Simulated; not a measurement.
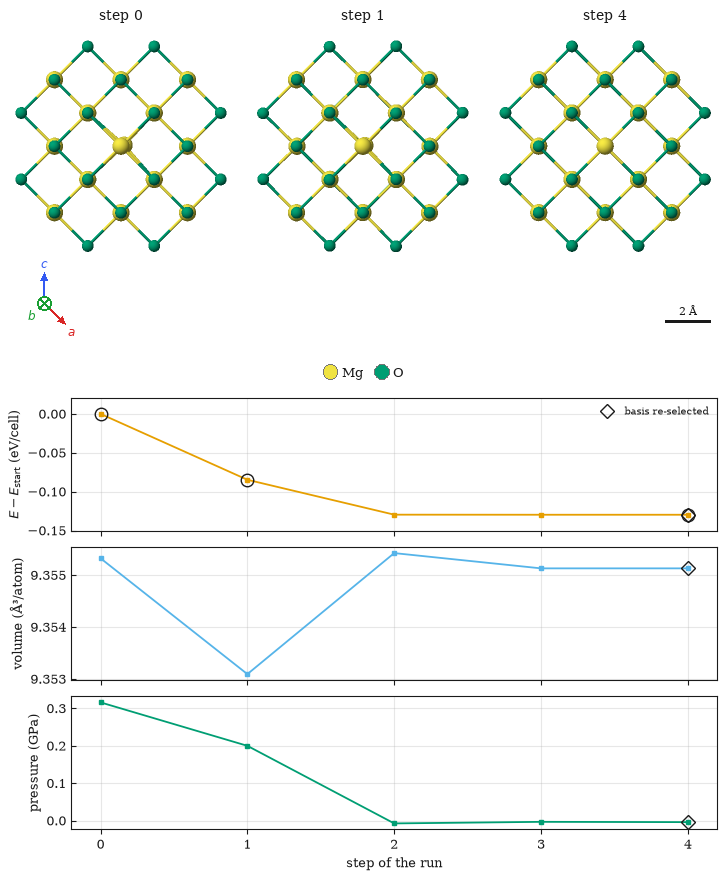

Frames of a relaxation of a crystal of MgO (set up in P1), marked on the history of the run. The picture is a ball-and-stick view of the atoms within 5.0 Å of the atom that moves most (axes of the larger cell on standard axes (2 times the calculation's cell)), seen along the b axis.

The calculation used DFT PBEsol, scalar-relativistic, plane waves, PAW. Set-up: plane-wave cutoff 420 eV; k-point mesh 6 × 6 × 6; occupations gaussian; smearing width 0.05 eV; no spin polarisation; cell and atoms relaxed; force threshold 0.01 eV/Å; at most 80 steps.

What happens along the run?

Answer. The energy falls by 0.130 eV per cell of the calculation in 3 accepted moves (4 points after the start). The largest force component goes from 1.6 to 0.00023 eV/Å. Pressure: 0.32 GPa at the start and 0.00 GPa at the end. At 1 point the geometry stayed and the basis and grid were re-selected for the new cell (energy shift of less than 0.05 meV per cell of the calculation at most each time). A Mg atom moves most: 0.14 Å roughly along [−2 0 −3]. By element the largest moves are Mg 0.14 Å, O 0.01 Å. The cell stays as it was. Some distances before and after: Mg–O 2.242 → 2.107 Å, Mg–O 1.975 → 2.107 Å, Mg–O 2.176 → 2.107 Å, Mg–O 2.047 → 2.107 Å. Among the angles between lasting bonds that change: O–Mg–O 171.9° → 180.0°, O–Mg–O 172.7° → 180.0°, O–Mg–O 95.6° → 90.0°. Within 0.06 Å the space group is Cm at the start and Fm-3m at the end; at a tighter tolerance it can be lower. Energy changes below include the shifts from bases selected anew. From step 0 to 1: a Mg atom moves most (0.06 Å), energy −84.7 meV per cell of the calculation. From step 1 to 4: a Mg atom moves most (0.08 Å), energy −45.0 meV per cell of the calculation.

| step | E − E(0), meV/atom | largest force component, eV/Å | pressure, GPa | volume, Å³/atom | note |
| --- | --- | --- | --- | --- | --- |
| 0 | 0.00 | 1.5881 | 0.32 | 9.355 |  |
| 1 | -5.29 | 0.8084 | 0.20 | 9.353 |  |
| 2 | -8.10 | 0.0132 | -0.01 | 9.355 |  |
| 3 | -8.11 | 0.0002 | 0.00 | 9.355 |  |
| 4 | -8.11 | 0.0002 | 0.00 | 9.355 | same geometry, new basis |

Run time: the PBEsol cell relaxation behind this (16 atoms in its input) needed 7 min of wall time on 2 threads of Arm Neoverse V1, with a peak memory of 1.1 GiB. The command was `dft run input.yaml --threads 2 --pin off --max-ram 5120MiB --backend cpu --events-out ev --progress --plain --runs-dir out`. The host was shared with other jobs. The program was a development build.
